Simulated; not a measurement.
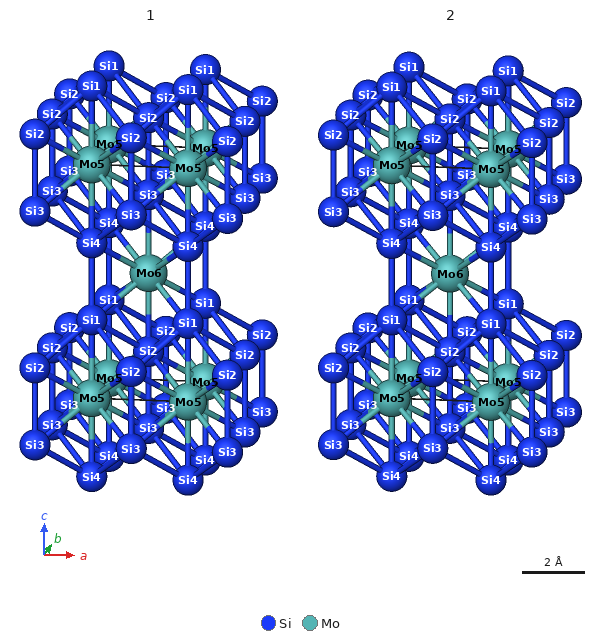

Two geometries of crystalline Si2Mo (set up in I4/mmm): one is the relaxed structure, the other was perturbed away from it. A ball-and-stick model of the cell of the calculation, seen slightly off an axis.

All numbers below come from DFT r2SCAN, scalar-relativistic, plane waves, PAW. Set-up: plane-wave cutoff 500 eV; k-point mesh 12 × 12 × 6; occupations gaussian; smearing width 0.1 eV; no spin polarisation.

### Which one is perturbed?

Structure 2 is the perturbed one. Uniaxial strain along a, +3.0 %, is applied. The b and c axes and the atoms are relaxed. The drawn cell changes as follows: a 3.202 → 3.298 Å (+3.0 %), b 3.202 → 3.179 Å (−0.7 %), c 7.819 → 7.790 Å (−0.4 %); the volume changes by +1.9 %. No atom moves by more than 0.005 Å relative to the cell. Among the bonded contacts that change: Si–Si 2.628 → 2.650 Å, Mo–Si 2.605 → 2.624 Å, Si–Si 2.576 → 2.563 Å, Mo–Si 2.622 → 2.614 Å. The space group (tolerance 0.01 Å) goes from I4/mmm (No. 139) to Immm (No. 71). It costs 13.4 meV per atom. The pressure goes from 0.0 to −3.6 GPa. The principal stresses (compression positive) are −10.7 GPa along a and none across it.

Wall times with 6 atoms in the input, where recorded: r2SCAN single point, 52 s on one thread of Intel Xeon at 2.5 GHz (Skylake/Cascade Lake); r2SCAN cell relaxation, 3.5 min on one thread of Intel Xeon Platinum 8259CL (Skylake/Cascade Lake). The times give a sense of scale, and aren't a controlled comparison. The hosts were shared, and the program was a development build.
